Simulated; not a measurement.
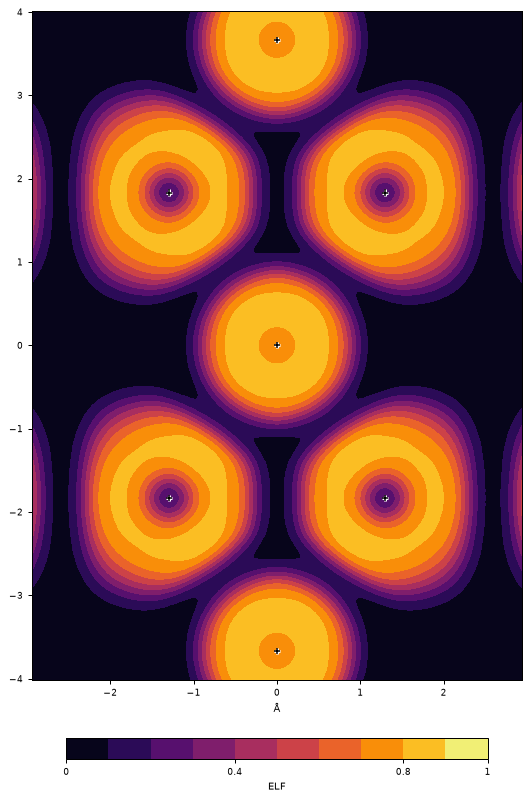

The ELF on a plane through atoms (crosses mark nuclei in the plane).

Level of theory: DFT, PAW plane waves, r2SCAN.

Candidates:
A. HfO₂, a = 5.18 Å, b = 5.18 Å, c = 5.18 Å, α = 90.00°, β = 90.00°, γ = 90.00°. Space group Fm-3m; computed pressure about −17 GPa in this cell.
B. ZnO, a = 4.17 Å, b = 4.17 Å, c = 4.17 Å, α = 90.00°, β = 90.00°, γ = 90.00°. Space group Fm-3m; built by placing these elements on a known structure type; computed pressure about 16 GPa in this cell.
C. Cu, a = 3.78 Å, b = 3.78 Å, c = 3.78 Å, α = 90.00°, β = 90.00°, γ = 90.00°. Space group Fm-3m; built by placing these elements on a known structure type; computed pressure about −18 GPa in this cell; computed without spin polarisation.

Which candidate gave the map?

Answer. Candidate A: HfO₂ on the (110) plane of the conventional cell, which holds Hf and O. Hf–O (2.24 Å): the ELF peaks at about 0.85 in the valence shell of O, 0.6 Å from its nucleus, and drops to about 0.15 between the two atoms: no shared electron pair shows on this line.

Timing: 3 timed runs behind this took 6.6 to 12 s of wall time each, on one thread (processor not recorded). The program was a development build.
